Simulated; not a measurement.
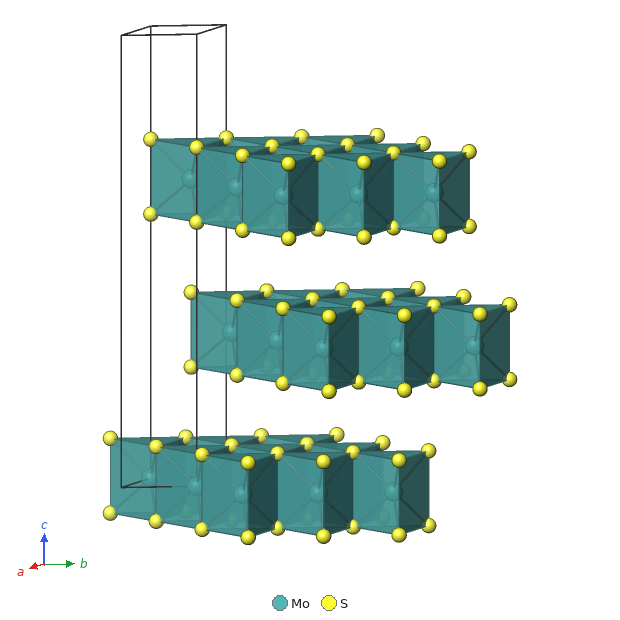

Polyhedra are drawn about Mo (bonds: Mo–S below 2.7 Å); other atoms are plain spheres.

The compound is MoS₂ (space group R3m, No. 160), taken as the geometry relaxed with DFT, PBEsol, plane waves, PAW.

What figure surrounds each Mo atom, and what does it share with the other drawn polyhedra?

Answer. Mo: MoS6 trigonal prism, sharing edges with six neighbours.

What is the connectivity of the polyhedra: isolated, groups, chains, layers or framework?

Answer. They form layers of edge-sharing trigonal prisms parallel to (001).

How far apart are the centres of linked polyhedra?

Answer. Centre to centre across a shared edge: 3.14 Å.

Run time: the PBEsol relaxation behind this (3 atoms in its input) took 16 s (wall time) on 2 threads of AMD EPYC 7R13 (Zen 3), with a peak memory of 0.55 GiB. The host was shared, and the program was a development build.
